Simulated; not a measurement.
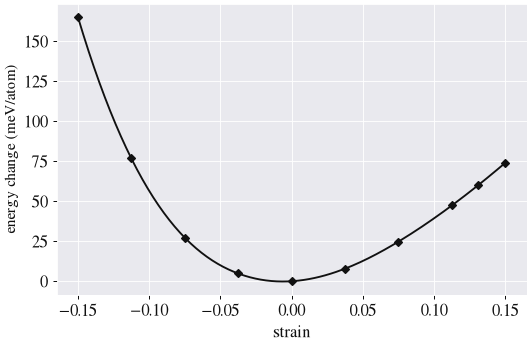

Plotted: energy change against strain.

Computed with an electronic-structure code: homogeneous strain of a crystal along one Voigt pattern with engineering shear, fractional coordinates fixed, by plane-wave density functional theory with PAW datasets, free energies less that of the undisturbed cell, pressure positive in compression; scalar-relativistic. Level: PBE, no spin polarisation.

### For which of these solids was it computed?
A. As, R-3m (No. 166), 21.3 Å³/atom, strain pattern [1, -1, 0, 0, 0, 0]
B. Mg, P6_3/mmc (No. 194), 23.2 Å³/atom, strain pattern [1, 0, 0, 0, 0, 0]
C. Na, Im-3m (No. 229), 38.0 Å³/atom, strain pattern [0, 0, 0, 0, 0, 1]

B, Mg: energy change from 0 meV/atom to 165 meV/atom. The others give: Na, energy change from 0.00 meV/atom to 2.62 meV/atom; As, energy change from 0 meV/atom to 148 meV/atom.

For As, limits of the calculation: reference crystal is not relaxed.

For Mg, limits of the calculation: reference crystal is not relaxed.

For Na, limits of the calculation: reference crystal is not relaxed.

Timing: 29 of the runs behind this (PBE single point) took 2 s to 1.8 min of wall time each (median 9.5 s), on one thread of Arm Neoverse V1 or virtual AMD Turin (Zen 5). The hosts were shared, so the times are rough. The program was a development build.
